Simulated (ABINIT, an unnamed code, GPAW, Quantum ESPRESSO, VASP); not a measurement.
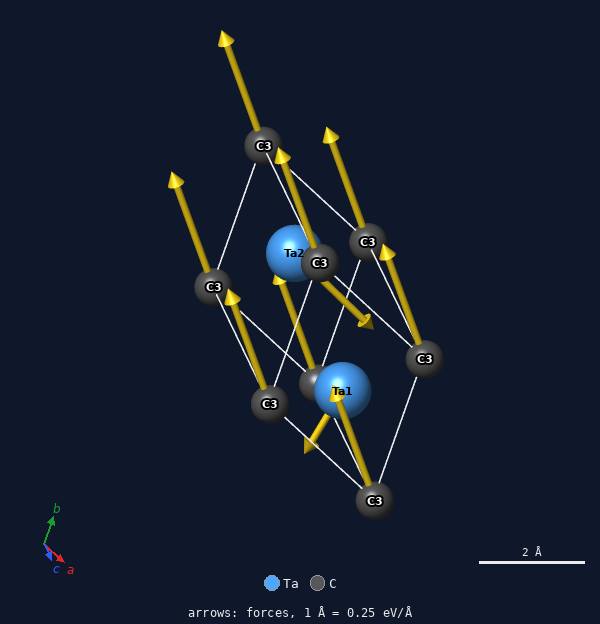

Ta2C (3 atoms) with its atoms moved off their places at random, by some hundredths of an ångström. The arrows are the forces from GPAW (PAW data 1.2.1). The parent cell is a measured structure from the Crystallography Open Database.

```
Ta C
1.0
     3.10590    0.00000    0.00000
    -1.55295    2.68979    0.00000
     0.00000    0.00000    4.94640
Ta C
2 1
Direct
  0.67865 0.34142 0.75177
  0.32986 0.66621 0.25917
  0.01100 0.99955 0.00600
```

The same cell was run in five programs or potential sets. Alike in all runs: functional PBE; k mesh 10 × 10 × 6 on the run's cell of 3 atoms; occupations fermi-dirac, width 0.05 eV; no spin polarisation; no spin-orbit coupling. The table gives the size of the force on each atom, with the net force on the cell removed.

| program | force on Ta1 (eV/Å) | force on Ta2 (eV/Å) | force on C3 (eV/Å) |
| --- | --- | --- | --- |
| GPAW (PAW data 1.2.1) | 0.240 | 0.443 | 0.563 |
| VASP (PBE potentials, release 64 Ta_pv, C) | 0.238 | 0.435 | 0.554 |
| Quantum ESPRESSO (SSSP 1.3 efficiency) | ? | ? | ? |
| unnamed code (unnamed-code PAW soft_1) | 0.243 | 0.433 | 0.551 |
| ABINIT (JTH PAW PBE v2.0) | 0.244 | 0.442 | 0.564 |

Q: What does Quantum ESPRESSO (SSSP 1.3 efficiency) give?

A: 0.239 eV/Å on Ta1, 0.435 eV/Å on Ta2 and 0.555 eV/Å on C3. The medians of the other rows are 0.241, 0.438, 0.559 eV/Å.

Q: How well do the programs agree?

A: The force on C3, the largest, spans 0.551 to 0.564 eV/Å. Against the median force vectors, the rows deviate by 0.011 eV/Å rms as a rule and by 0.022 eV/Å at most. With one functional throughout, the spread comes from potentials, basis sets and numerical settings. Deviations count direction as well as size.

Run times:

- GPAW: started by `OMP_NUM_THREADS=1 python run.py`.
- VASP: started by `mpirun -np 1 vasp_std > vasp.out`.
- Quantum ESPRESSO: started by `OMP_NUM_THREADS=1 pw.x -in pw.in > pw.out`.
- unnamed code: 18 s of wall time on 1 thread of an Intel Xeon at 2.3 GHz, started by `dft run input.yaml --threads 1 --pin off --max-ram 3584MiB --backend cpu --events-out ev --progress --plain --runs-dir out`.
- ABINIT: started by `abinit run.abi > log 2>&1`.

Each time is that of a single run on a host shared with other jobs, which can slow it. A run may also have computed things that aren't shown. The unnamed code was a development build. Quantum ESPRESSO was version 7.5.
